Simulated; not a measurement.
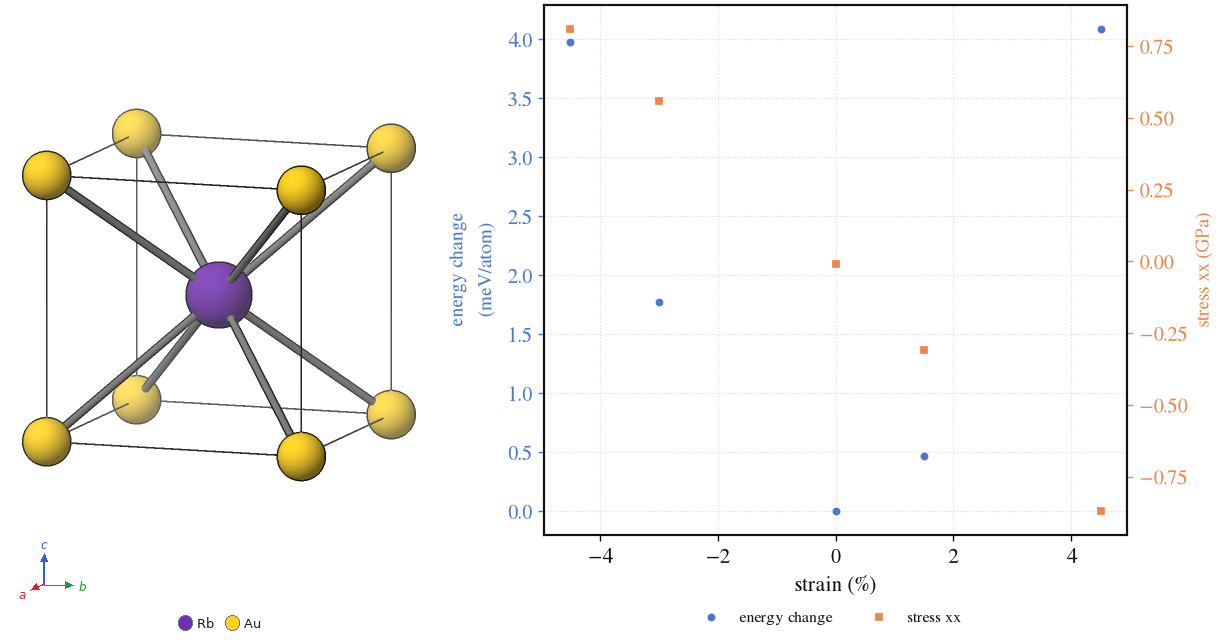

Plotted: energy change and stress xx against strain for RbAu, space group Pm-3m (No. 221). The cell is drawn beside the plot.

Structure:
```xyz
2
Lattice="4.0980 0.0000 0.0000 0.0000 4.0980 0.0000 0.0000 0.0000 4.0980" Properties=species:S:1:pos:R:3 pbc="T T T"
Rb    2.0490    2.0490    2.0490
Au    0.0000    0.0000    0.0000
```

Computed with an electronic-structure code: energy, stress and cell of a relaxed crystal along a series of strains, atoms and what the cell freedom names relaxed within the symmetry; stress is positive in compression; plane waves with PAW datasets, Γ-centred k mesh; energies extrapolated to zero smearing. Level: r2SCAN, no spin polarisation.

wave cutoff 500 eV; k mesh 10×10×10; occupations Gaussian; smearing width 0.02 eV; strain kind uniaxial along a; cell freedom lengths b and c free, angles held.

The points at strain −1.5 % and 3.0 % are left out of the plot. What values does the calculation give there?

```csv
strain (%),energy change (meV/atom),stress xx (GPa)
-1.5,0.44,0.29
3.0,1.83,-0.60
```

Limits of the calculation: a crossing between the sampled k points may be missed.

Wall times with 2 atoms in the input: r2SCAN single point, 9.4 s; r2SCAN cell relaxation (6 runs), 16 to 38 s each. They ran on one thread (processor not recorded). The times give a sense of scale, and aren't a controlled comparison. The program was a development build.
